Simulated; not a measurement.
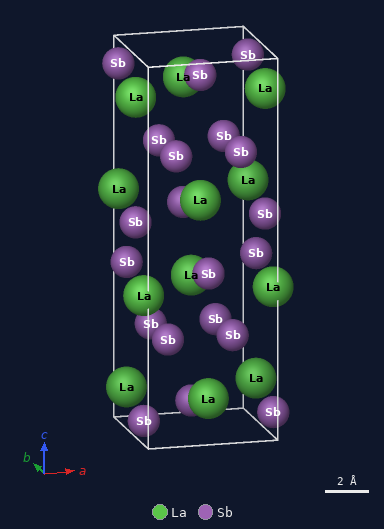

A spheres-only rendering, viewed slightly off an axis. Lines trace the edges of the conventional unit cell.

LaSb2, space group Cmce (No. 64), a = 6.366 Å, b = 6.252 Å, c = 18.722 Å, α = 90.00°, β = 90.00°, γ = 90.00°. It goes back to a structure listed in the Materials Project. Earlier steps of the study may have refined or changed the cell and positions. A calculation with the program used it as input.

This one geometry was computed with an electronic-structure code (DFT, plane waves, PAW) at five levels of theory: PBEsol, LDA, PBE, r2SCAN and PBE with spin-orbit coupling.

Which level gives the highest pressure at this volume, and what does that say about its equilibrium volume?

Highest: PBE (0.0 GPa), r2SCAN (-0.1 GPa) and PBE with spin-orbit coupling (0.0 GPa), which points to the largest equilibrium volume. Lowest, with the smallest volume: LDA (-4.1 GPa). Levels within 0.5 GPa of each other can't be told apart.

How does the band gap change with the level of theory?

All levels give a metal.

Collect the results in a table.

| level | cutoff (eV) | k-mesh of the run's cell | gap (eV) | pressure (GPa) |
| --- | --- | --- | --- | --- |
| PBEsol | 420 | 6×6×2 | metal | -2.7 |
| LDA | 420 | 6×6×2 | metal | -4.1 |
| PBE | 420 | 6×6×2 | metal | 0.0 |
| r2SCAN | 500 | 6×6×2 | metal | -0.1 |
| PBE with spin-orbit coupling | 420 | 6×6×2 | metal | 0.0 |

Gaps are taken on the k-mesh, the band path or extra points of each run.

Wall-clock times with 12 atoms in the input: PBEsol single point, 10 s; LDA single point, 10 s; r2SCAN single point, 21 s; PBE single point, 46 s; PBE single point with spin-orbit coupling, 2.5 min. They ran on 4 threads of Intel Xeon 6975P-C (Granite Rapids). This isn't a like-for-like benchmark. The hosts were shared, and the program was a development build.
